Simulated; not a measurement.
Al2Ru: geometry relaxation (part 2 of 2)

Al2Ru (I4/mmm, 6 atoms in the cell); DFT r2SCAN, scalar-relativistic, plane waves, PAW, no spin polarisation; cutoff 500 eV, 12×12×4 k-mesh, Gaussian smearing of 0.1 eV. The structure derives from a Materials Project entry. It belongs to a series of runs on one base structure; here: biaxial strain in the a-b plane, c and atoms relaxed: -2.0 %.

Geometry of the input (Å; fractional positions):
```
3.0594  0.0000  0.0000
0.0000  3.0594  0.0000
0.0000  0.0000  8.5463
Al 0.5000  0.5000  0.1584
Al 0.0000  0.0000  0.3416
Al 0.0000  0.0000  0.6584
Al 0.5000  0.5000  0.8416
Ru 0.0000  0.0000  0.0000
Ru 0.5000  0.5000  0.5000
```

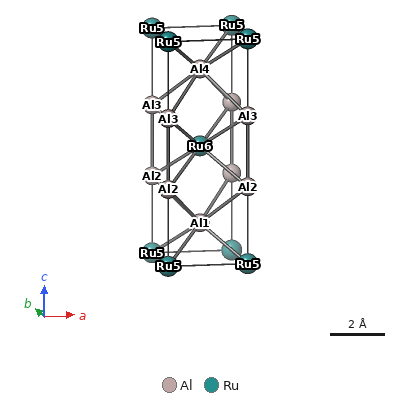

The geometry at step 2 of the log (ball-and-stick view of the cell of the calculation, seen slightly off an axis; atoms are numbered from 1 in the order of the input).

## Log, continued
```
SCF iter   1: F=—  HF=-13947.473797 eV  |F-HF|=—  |Δ(HF+E_count)|=         —  Δρ=1.50e-5  dr2=1.14e-7  dr2_τ=1.36e-7  ethr=2.43e-10  ⟨swp⟩=2.0  Hψ=11610  notcnv=0
preconditioner: auto → Kerker (q_TF=auto, 2.467 Å⁻¹)  [metal: Δε(μ)=0.028 eV  Ē_g=7.192 eV  σ=0.100 eV  W_gap=0.16  n_scr=18 (ndim 8)  ℏωp=21.9 eV  f_vac=0.000  D(μ)=0.23/eV (n_scr^D=0)]
SCF iter   2: F=—  HF=-13947.473797 eV  |F-HF|=—  |Δ(HF+E_count)|=   7.96e-8  Δρ=7.23e-6  dr2=2.04e-8  dr2_τ=1.92e-9  ethr=2.43e-10  ⟨swp⟩=2.4  Hψ=3503  notcnv=0
SCF iter   3: F=—  HF=-13947.473797 eV  |F-HF|=—  |Δ(HF+E_count)|=   1.14e-9  Δρ=1.75e-6  dr2=4.49e-9  dr2_τ=6.01e-10  ethr=4.65e-11  ⟨swp⟩=2.2  Hψ=4197  notcnv=0
SCF iter   4: F=-13947.473797 eV  HF=-13947.473797 eV  |F-HF|=2.36e-10  |Δ(HF+E_count)|=  4.35e-10  Δρ=7.12e-7  dr2=4.73e-10  dr2_τ=1.13e-11  ethr=3.95e-12  ⟨swp⟩=6.2  Hψ=11223  notcnv=0
SCF 4 converged in 4 iterations: F = -13947.473797 eV  dr2 = 4.73e-10
relax step   4: F+E_penalty+E_count = -13947.47379676 eV  Δ(F+E_penalty+E_count) = -4.265e-7 eV  max|allowed force component| = 6.663e-5 eV/Å  Δτ_max = 0.0001 Å  P = +4.901 GPa  Ω = 80.410 Å³  energy of the carried Pulay correction = -1.218e-4 eV  fix = [a, b, gamma]  reactions: a +7.352, b +7.352 GPa  (4 SCF iters, dr2 threshold 1.74e-9 eV, accepted)
Initial wavefunctions: pseudopotential atomic-orbital guess (no wavefunctions were taken with the density)
iter 1 solved again at ethr=8.26e-8 eV; its pass at ethr=3.10e-3 eV (dr2=3.63e-5 eV) is discarded
SCF iter   1: F=—  HF=-13947.473870 eV  |F-HF|=—  |Δ(HF+E_count)|=         —  Δρ=1.40e-4  dr2=2.98e-7  dr2_τ=1.86e-7  ethr=8.26e-8  ⟨swp⟩=3.1  Hψ=17059  notcnv=0
preconditioner: auto → Kerker (q_TF=auto, 2.467 Å⁻¹)  [metal: Δε(μ)=0.029 eV  Ē_g=7.192 eV  σ=0.100 eV  W_gap=0.16  n_scr=18 (ndim 8)  ℏωp=21.9 eV  f_vac=0.000  D(μ)=0.23/eV (n_scr^D=0)]
SCF iter   2: F=—  HF=-13947.473902 eV  |F-HF|=—  |Δ(HF+E_count)|=   3.24e-5  Δρ=7.09e-5  dr2=7.61e-8  dr2_τ=1.05e-6  ethr=6.78e-10  ⟨swp⟩=2.0  Hψ=3556  notcnv=0
SCF iter   3: F=—  HF=-13947.473913 eV  |F-HF|=—  |Δ(HF+E_count)|=   1.04e-5  Δρ=3.66e-6  dr2=7.24e-9  dr2_τ=2.84e-9  ethr=1.73e-10  ⟨swp⟩=2.0  Hψ=3516  notcnv=0
SCF iter   4: F=—  HF=-13947.473913 eV  |F-HF|=—  |Δ(HF+E_count)|=   1.33e-8  Δρ=7.92e-7  dr2=2.25e-10  dr2_τ=2.75e-11  ethr=1.64e-11  ⟨swp⟩=2.4  Hψ=3343  notcnv=0
SCF iter   5: F=—  HF=-13947.473913 eV  |F-HF|=—  |Δ(HF+E_count)|=  4.87e-10  Δρ=2.38e-7  dr2=5.44e-11  dr2_τ=4.16e-12  ethr=1.00e-12  ⟨swp⟩=2.0  Hψ=3498  notcnv=0
SCF iter   6: F=-13947.473913 eV  HF=-13947.473913 eV  |F-HF|=3.64e-12  |Δ(HF+E_count)|=  1.82e-12  Δρ=6.69e-8  dr2=3.11e-12  dr2_τ=1.19e-13  ethr=1.00e-12  ⟨swp⟩=4.0  Hψ=9854  notcnv=0
SCF 5 converged in 6 iterations: F = -13947.473913 eV  dr2 = 3.11e-12
relax step   5: F+E_penalty+E_count = -13947.47391290 eV  Δ(F+E_penalty+E_count) = -1.161e-4 eV  max|allowed force component| = 4.242e-5 eV/Å  Δτ_max = 0.0000 Å  P = +4.902 GPa  Ω = 80.410 Å³  fix = [a, b, gamma]  reactions: a +7.352, b +7.352 GPa  stress off target by 8.56e-4 GPa on what of the cell is left free  SCF on the basis re-selected at this cell (its energy is not comparable with the rows above)  (6 SCF iters)
basis re-selected at this cell: Δ(F+E_penalty+E_count) = -1.161e-4 eV, ΔP = +0.001 GPa vs the last step (what re-selecting the basis moved, of the pressure what is left beyond the Pulay correction that the steps carried, after the strain that the cell walked since its last selection, with what the two solves' SCF thresholds leave and, on support functions, any second-order correction that the steps lacked; it is no measure of the basis error at this ecutwfc). This SCF's stress stands 8.56e-4 GPa from its target on what of the cell is left free (relax.cell.stress_tol is 1.50e-2 GPa) and its largest allowed force component is 4.24e-5 eV/Å (relax.f_tol is 8.00e-3 eV/Å): within both
SCF converged after 6 iterations
Free energy (F): -13947.473913 eV
Harris-Foulkes:  -13947.473913 eV  (|F-HF|=3.64e-12)
Internal energy: -13947.472777 eV  (E = F + TS)
E sigma→0 (E₀):  -13947.473345 eV
Entropy (-TS):   -0.001136 eV (-0.189 meV/atom)
Fermi energy:    14.583444 eV
--- Per-component energies (eV) ---
  E_band       = -306.811576
  E_kinetic    = 1137.557739
  E_local      = -4297.693340  (includes V_loc(G=0)·N_el)
  E_nonlocal   = 725.427749
  E_hartree    = 1613.507954
  E_xc         = -522.834960
  E_vxc        = -669.850373  (∫ρ·V_xc dr)
  E_paw        = -8852.419003  (= ΣΔE_a)
  E_vpaw       = -472.946734  (= ΣTr[D̂ρ^β])
  E_aug_tail   = 0.000177  (compensation charges beyond the density's cutoff)
  E_vtau       = 43.677402  (kinetic-family band-sum trace: ∫τ·v_τ [+ j·A + Jᵃ·Aᵃ] dr)
  E_ewald      = -3750.156749
  E_core_change = -0.862343  (= ΣΔE_core)
  E_smearing   = -0.001136  (= −TS)
  E_closure    = 0.000000  (closes the sum)
  Σ components = -13947.473913   (vs F -13947.473913, Δ=0.00e0)
--- Forces (eV/Å), atoms counted from 1 ---
  atom   1  Al     0.00000000     0.00000000     0.00004242
  atom   2  Al    -0.00000000    -0.00000000    -0.00004242
  atom   3  Al     0.00000000     0.00000000     0.00004242
  atom   4  Al    -0.00000000    -0.00000000    -0.00004242
  atom   5  Ru    -0.00000000    -0.00000000     0.00000000
  atom   6  Ru    -0.00000000    -0.00000000    -0.00000000
  max |Σ_I F_I| component: 3.04e-18 eV/Å
--- Stress (GPa, compression-positive) ---
        7.352374      -0.000000       0.000000
       -0.000000       7.352374       0.000000
        0.000000       0.000000       0.000856
  P = ⅓ Tr σ = 4.9019 GPa (49.019 kbar)
--- Band table (eV; the first three rows and the last of 84) ---
  k-point 0: bands = ["-60.3049", "-60.3048", "-29.5255", "-29.5255", "-29.5254", "-29.5254", "-29.5104", "-29.5079", "2.7596", "4.6021", "5.3664", "8.4722", "10.2244", "10.3815", "11.5413", "11.9561", "12.3723", "12.3723", "12.7487", "12.7487", "13.4796", "13.4996", "16.7376", "18.3121", "18.3121", "19.3419", "20.6719", "21.1026"]
  k-point 1: bands = ["-60.3048", "-60.3048", "-29.5255", "-29.5255", "-29.5254", "-29.5254", "-29.5101", "-29.5082", "2.9037", "3.9919", "6.1312", "8.1046", "10.2465", "10.3575", "11.5900", "11.8759", "12.4217", "12.4217", "12.6869", "12.6869", "13.4825", "13.4967", "17.2345", "18.5518", "18.5518", "19.5322", "19.8752", "20.1874"]
  k-point 2: bands = ["-60.3048", "-60.3048", "-29.5255", "-29.5255", "-29.5255", "-29.5255", "-29.5091", "-29.5091", "3.3269", "3.3269", "7.2055", "7.2055", "10.3011", "10.3011", "11.7192", "11.7192", "12.5482", "12.5482", "12.5482", "12.5482", "13.4896", "13.4896", "18.4492", "18.4492", "19.2155", "19.2155", "19.2155", "19.2155"]
  k-point 83: bands = ["-60.2790", "-60.2790", "-29.6842", "-29.6842", "-29.6842", "-29.6842", "-29.4711", "-29.4711", "7.5119", "7.5119", "9.3855", "9.3855", "9.3855", "9.3855", "11.0238", "11.0238", "12.5450", "12.5450", "12.5450", "12.5450", "14.0237", "14.0237", "15.1057", "15.1057", "16.1039", "16.1039", "17.9405", "17.9405"]
--- Relaxed structure (4 steps of the walk, 4 accepted, 1 SCFs on fresh bases) ---
  F+E_penalty+E_count = -13947.47391290 eV   max|allowed force component| = 4.242e-5 eV/Å   (the final SCF, on the basis selected at the relaxed cell)
  cell:  # Å, volume = 80.4096 Å³
    - [3.0593840995, -4.4077237564274265e-113, 5.128101951021255e-35]
    - [-4.4077237564274265e-113, 3.0593840995, 3.760608097415587e-34]
    - [1.4325241711587896e-34, 1.0505177255164457e-33, 8.590923607492318]
  atoms:
    - { symbol: Al, position: [0.49999999999999994, 0.49999999999999994, 0.15765215115645329] }
    - { symbol: Al, position: [5.77632283625327e-35, -4.713170004525856e-36, 0.3423478488435467] }
    - { symbol: Al, position: [2.6806154400740845e-36, 2.3811754544604512e-35, 0.6576521511564534] }
    - { symbol: Al, position: [0.49999999999999994, 0.49999999999999994, 0.8423478488435467] }
    - { symbol: Ru, position: [-6.329095709610161e-35, -2.0512535541436415e-35, -8.986046048187498e-21] }
    - { symbol: Ru, position: [0.49999999999999994, 0.49999999999999994, 0.49999999999999994] }
```

## Trajectory as extended XYZ (Å, eV, eV/Å), 5 frames, from step=1 to step=5
```
6
Lattice="3.0594 0.0000 0.0000 0.0000 3.0594 0.0000 0.0000 0.0000 8.5463" Properties=species:S:1:pos:R:3:forces:R:3 step=1 energy=-13947.47164 pressure_GPa=5.79
Al    1.5297    1.5297    1.3534    0.0000   0.0000  -0.0605
Al    0.0000    0.0000    2.9198    0.0000   0.0000   0.0605
Al    0.0000    0.0000    5.6265    0.0000   0.0000  -0.0605
Al    1.5297    1.5297    7.1930    0.0000   0.0000   0.0605
Ru    0.0000    0.0000    0.0000    0.0000   0.0000   0.0000
Ru    1.5297    1.5297    4.2732    0.0000   0.0000   0.0000
6
Lattice="3.0594 0.0000 0.0000 0.0000 3.0594 0.0000 0.0000 0.0000 8.5904" Properties=species:S:1:pos:R:3:forces:R:3 step=2 energy=-13947.47372 pressure_GPa=4.87
Al    1.5297    1.5297    1.3557    0.0000   0.0000  -0.0279
Al    0.0000    0.0000    2.9395    0.0000   0.0000   0.0279
Al    0.0000    0.0000    5.6509    0.0000   0.0000  -0.0279
Al    1.5297    1.5297    7.2347    0.0000   0.0000   0.0279
Ru    0.0000    0.0000    0.0000    0.0000   0.0000   0.0000
Ru    1.5297    1.5297    4.2952    0.0000   0.0000   0.0000
6
Lattice="3.0594 0.0000 0.0000 0.0000 3.0594 0.0000 0.0000 0.0000 8.5906" Properties=species:S:1:pos:R:3:forces:R:3 step=3 energy=-13947.47380 pressure_GPa=4.91
Al    1.5297    1.5297    1.3542    0.0000   0.0000   0.0034
Al    0.0000    0.0000    2.9411    0.0000   0.0000  -0.0034
Al    0.0000    0.0000    5.6495    0.0000   0.0000   0.0034
Al    1.5297    1.5297    7.2364    0.0000   0.0000  -0.0034
Ru    0.0000    0.0000    0.0000    0.0000   0.0000   0.0000
Ru    1.5297    1.5297    4.2953    0.0000   0.0000   0.0000
6
Lattice="3.0594 0.0000 0.0000 0.0000 3.0594 0.0000 0.0000 0.0000 8.5909" Properties=species:S:1:pos:R:3:forces:R:3 step=4 energy=-13947.47380 pressure_GPa=4.90
Al    1.5297    1.5297    1.3544    0.0000   0.0000   0.0001
Al    0.0000    0.0000    2.9411    0.0000   0.0000  -0.0001
Al    0.0000    0.0000    5.6498    0.0000   0.0000   0.0001
Al    1.5297    1.5297    7.2365    0.0000   0.0000  -0.0001
Ru    0.0000    0.0000    0.0000    0.0000   0.0000   0.0000
Ru    1.5297    1.5297    4.2955    0.0000   0.0000   0.0000
6
Lattice="3.0594 0.0000 0.0000 0.0000 3.0594 0.0000 0.0000 0.0000 8.5909" Properties=species:S:1:pos:R:3:forces:R:3 step=5 energy=-13947.47391 pressure_GPa=4.90
Al    1.5297    1.5297    1.3544    0.0000   0.0000   0.0000
Al    0.0000    0.0000    2.9411    0.0000   0.0000   0.0000
Al    0.0000    0.0000    5.6498    0.0000   0.0000   0.0000
Al    1.5297    1.5297    7.2365    0.0000   0.0000   0.0000
Ru    0.0000    0.0000    0.0000    0.0000   0.0000   0.0000
Ru    1.5297    1.5297    4.2955    0.0000   0.0000   0.0000
```

## Key numbers

- outcome: converged
- space group (tolerance 0.01 Å): I4/mmm (139)
- electrons treated: 44
- free energy: −13947.4739 eV
- Fermi energy: 14.583 eV
- gap on the k-point mesh: 0.03 eV
- pressure: 4.90 GPa
- final volume: 80.41 Å³
- largest force (length of the vector) at the end: under 0.001 eV/Å
- final cell: a = 3.059 Å, b = 3.059 Å, c = 8.591 Å, α = 90.00°, β = 90.00°, γ = 90.00°
- hardware: 1 thread of Intel Xeon @ 2.50GHz (Skylake/Cascade Lake), 189 GiB of memory available, shared host
- wall time: 3.3 min
- peak memory: 0.67 GiB
